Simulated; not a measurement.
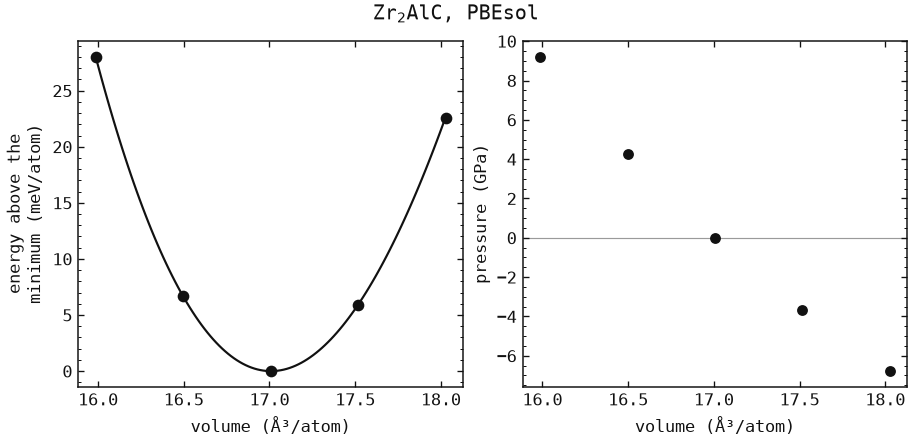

Figure. Energy above the minimum and pressure against volume for Zr₂AlC, space group P6_3/mmc (No. 194).

A third-order Birch–Murnaghan fit gives V0 = 17.01 Å³/atom, B0 = 131 GPa and B′ = 4.1. The energy above the minimum is 28.0 meV/atom at volume 15.986 Å³/atom and 22.6 meV/atom at 18.027 Å³/atom; the lowest computed point is at volume 17.007 Å³/atom (0.0 meV/atom). The pressure falls from 9.21 GPa at volume 15.986 Å³/atom to −6.78 GPa at 18.027 Å³/atom, and changes sign near 17.00 Å³/atom. The solid is metallic at every point.

Calculation: third-order Birch-Murnaghan fit to density functional energies at scaled volumes of the given relaxed cell, shape and atoms relaxed at each volume; energies count from the fitted minimum; plane waves with PAW datasets, Γ-centred k mesh. Level: PBEsol, no spin polarisation.

- wave cutoff: 420 eV
- k mesh: 12×12×4
- occupations: Gaussian
- smearing width: 0.1 eV

Cell as given: a = 3.290 Å, b = 3.290 Å, c = 14.516 Å, α = 90.00°, β = 90.00°, γ = 120.00°; 8 atoms.

Wall-clock times with 8 atoms in the input, where recorded: PBEsol fixed-volume relaxation (4 runs), 45 to 57 s each; PBEsol cell relaxation, 56 s. They ran on 2 threads of Arm Neoverse V1. This isn't a like-for-like benchmark. The hosts were shared, so the times are rough. The program was a development build.
